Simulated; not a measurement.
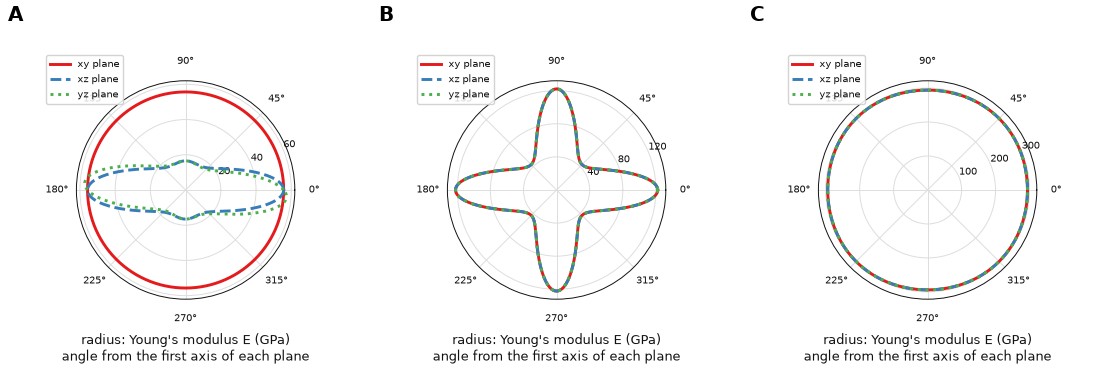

Each panel shows the Young's modulus as a function of direction in the xy, xz and yz planes for one of these solids: InSe, R3m (No. 160), 29.2 Å³/atom; SnTe, Fm-3m (No. 225), 31.3 Å³/atom; YN, Fm-3m (No. 225), 14.5 Å³/atom.

How it was computed, with an electronic-structure code: plane-wave DFT, no spin polarisation; elastic constants in Voigt order on the axes of the given cell. Level: PBEsol.

**Which panel belongs to which solid?**

A is InSe (E along x, y, z: 55.7, 55.7, 16.5 GPa); B is SnTe (E along x, y, z: 122, 122, 122 GPa); C is YN (E along x, y, z: 294, 294, 294 GPa).

Run times: 3 timed runs behind this (PBEsol elastic-constant; inputs of 2 to 4 atoms) took 2.2 s to 15 min of wall time each, on 2 threads of Arm Neoverse V1 or Arm Neoverse V2. The hosts were shared, and the program was a development build.
